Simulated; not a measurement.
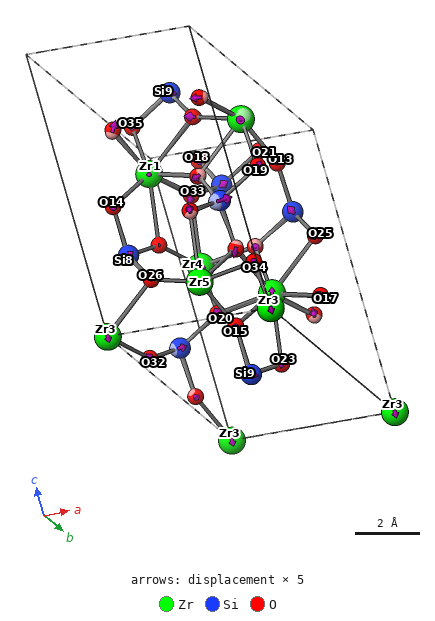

This is a relaxation of solid ZrSiO4 (set up in P1). The starting structure is drawn faded, the final one solid; purple arrows show the displacements, 5 times their true length.

A ball-and-stick model of the cell of the calculation, seen from a free direction.

These are results of DFT PBEsol, scalar-relativistic, plane waves, PAW, not measurements.

Input
```yaml
crystal:
  lattice:
    - [-6.6161707342, 0.0, 0.0]
    - [0.0, 6.6161707342, 0.0]
    - [3.3080853671, -3.3080853671, -8.9654080826]
  atoms:
    - { symbol: Zr, position: [0.334114953, 0.3368550525, 0.6692966411] }
    - { symbol: Zr, position: [0.6623445071, 0.6708933089, 0.3277299844] }
    - { symbol: Zr, position: [0.000592907, 0.0009732577, 1.0047211395] }
    - { symbol: Zr, position: [0.2444501373, 0.7479704012, 0.4997526778] }
    - { symbol: Zr, position: [0.5859723939, 0.0838083288, 0.1663516566] }
    - { symbol: Zr, position: [0.9256645897, 0.4097912581, 0.8315783177] }
    - { symbol: Si, position: [0.8331883389, 0.8457385507, 0.6643073529] }
    - { symbol: Si, position: [0.1581992933, 0.1665435265, 0.328550583] }
    - { symbol: Si, position: [0.4933378117, 0.4926592561, 0.9979923933] }
    - { symbol: Si, position: [0.7405105586, 0.2325415007, 0.4896157235] }
    - { symbol: Si, position: [0.0764448741, 0.5744386313, 0.1608319201] }
    - { symbol: Si, position: [0.4044016964, 0.919898691, 0.8304973881] }
    - { symbol: O, position: [0.8962618647, 0.7106807907, 0.7882461179] }
    - { symbol: O, position: [0.2245716794, 0.0482392772, 0.4573295678] }
    - { symbol: O, position: [0.5599630779, 0.3748196439, 0.1170156446] }
    - { symbol: O, position: [0.6384957648, 0.3105948274, 0.6225418429] }
    - { symbol: O, position: [0.9624287856, 0.6516342945, 0.2846286187] }
    - { symbol: O, position: [0.2932090508, 0.9728691758, 0.955410669] }
    - { symbol: O, position: [0.9875853628, 0.3097700837, 0.6146320515] }
    - { symbol: O, position: [0.325530996, 0.6537385058, 0.2845800527] }
    - { symbol: O, position: [0.6640350408, 0.9820378632, 0.9530334528] }
    - { symbol: O, position: [0.2243856141, 0.4114594562, 0.4523232158] }
    - { symbol: O, position: [0.5645280994, 0.7438364838, 0.1224268711] }
    - { symbol: O, position: [0.9059466491, 0.0857906697, 0.7886194194] }
    - { symbol: O, position: [0.966073627, 0.7764103668, 0.5484203164] }
    - { symbol: O, position: [0.2916505531, 0.1079459597, 0.2139886756] }
    - { symbol: O, position: [0.6298284759, 0.4547504816, 0.8825993552] }
    - { symbol: O, position: [0.6976463214, 0.3746112118, 0.3858653] }
    - { symbol: O, position: [0.0232054633, 0.7016345468, 0.0457397264] }
    - { symbol: O, position: [0.3493103657, 0.0396338253, 0.7023813413] }
    - { symbol: O, position: [0.6915111481, 0.0035282337, 0.3708846256] }
    - { symbol: O, position: [0.0210129351, 0.3495599524, 0.0445785065] }
    - { symbol: O, position: [0.3631930737, 0.6751810063, 0.7206037365] }
    - { symbol: O, position: [0.9181099811, 0.1120226807, 0.210860437] }
    - { symbol: O, position: [0.2533267434, 0.4417739213, 0.8814958926] }
    - { symbol: O, position: [0.594324915, 0.7664598201, 0.5443248505] }
basis:
  ecutwfc: 420
  xc_grid: 2
kpoints:
  mp_grid: { grid: [2, 2, 2], shift: [0.0, 0.0, 0.0] }
hamiltonian:
  xc: pbesol
scf:
  occupations: { method: gaussian, width: 0.02 }
output:
  forces: true
  stress: false
  eigenvalues: true
relax:
  adjacent_minimum: "off"
  f_tol: 0.03
  max_steps: 25
```

Launched with:
```bash
dft run input.yaml --threads 8 --pin off --max-ram 16384MiB --backend cpu --events-out ev --progress --plain --runs-dir out
```

### Which element moves most?

Silicon: up to 0.13 Å, against 0.09 Å for oxygen.

### What happened in the run?

After 2 accepted moves (3 points after the start) the energy has fallen by 1.765 eV per cell of the calculation. The largest force component goes from 4.6 to 0.022 eV/Å. 1 step only repeated the SCF at the same geometry. Si10 moves most: 0.13 Å along [1 2 1]. Largest moves by element: Si 0.13 Å, O 0.09 Å, Zr 0.08 Å. The cell stays as it was. Near-neighbour distances that change, for instance: Si11–O32 1.518 → 1.630 Å, Zr2–O23 2.177 → 2.267 Å, Zr2–O25 2.356 → 2.268 Å, Zr6–O24 2.038 → 2.127 Å. Bond angles that change, for instance: O16–Si10–O31 124.5° → 116.1°, Zr2–O28–Si10 157.4° → 149.8°, O24–Si7–O36 123.4° → 116.0°. The space group (tolerance 0.01 Å) goes from P1 (No. 1) to I4_1/amd (No. 141). The run took 21 s on 8 threads of Arm Neoverse V1 (shared host), peak memory 2.4 GiB.
